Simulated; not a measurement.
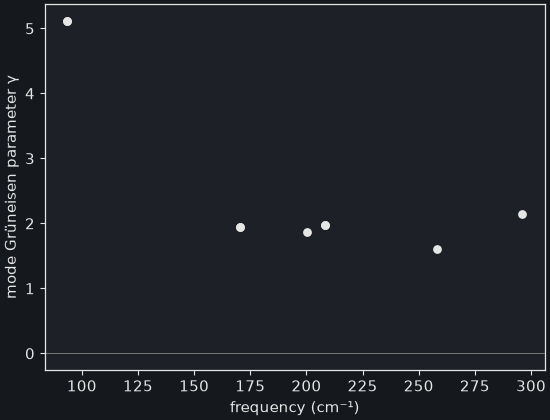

The plot gives the computed mode Grüneisen parameters against frequency for Al₃Cu, space group P4/mmm (No. 123).

The given structure:
```
CELL_PARAMETERS angstrom
2.76108 0.00000 0.00000
0.00000 2.76108 0.00000
0.00000 0.00000 7.49811
ATOMIC_POSITIONS crystal
Al 0.00000 0.00000 0.50000
Al 0.50000 0.50000 0.22007
Al 0.50000 0.50000 0.77993
Cu 0.00000 0.00000 0.00000
```

Calculation: mode Grüneisen parameters, minus d ln(frequency) over d ln(volume), from cells at 0.98 and 1.02 times the rest volume with shape and atoms relaxed, modes matched by rank; plane waves with PAW datasets, Γ-centred k mesh. Level: LDA, no spin polarisation.

```
       setting            value
   wave cutoff           420 eV
        k mesh          16×16×6
   occupations      Fermi–Dirac
smearing width          0.15 eV
 phonon method  linear response
        q mesh            1×1×1
```

### What range do the mode Grüneisen parameters cover, and does any mode soften under pressure?

They run from 1.61 to 5.12; none is negative, so every mode shown stiffens under compression.

Limits of the calculation: metal sensitive to the k mesh.

The computed values:

| at | frequency (cm⁻¹) | γ |
| --- | --- | --- |
| (0 0 0) | 93.6 | 5.12 |
| (0 0 0) | 93.6 | 5.12 |
| (0 0 0) | 170.3 | 1.94 |
| (0 0 0) | 170.3 | 1.94 |
| (0 0 0) | 200.1 | 1.87 |
| (0 0 0) | 208.3 | 1.98 |
| (0 0 0) | 208.3 | 1.98 |
| (0 0 0) | 258.0 | 1.61 |
| (0 0 0) | 296.0 | 2.15 |

Wall-clock times: LDA cell relaxation (4 atoms), 31 s; LDA fixed-volume relaxation (2 runs, 4 atoms), 61 to 76 s each; LDA phonon run (3 runs), 2.4 to 4.1 min each. They ran on one thread of various AMD EPYC and Intel Xeon processors. The times give a sense of scale, and aren't a controlled comparison. The hosts were shared with other jobs. The program was a development build.
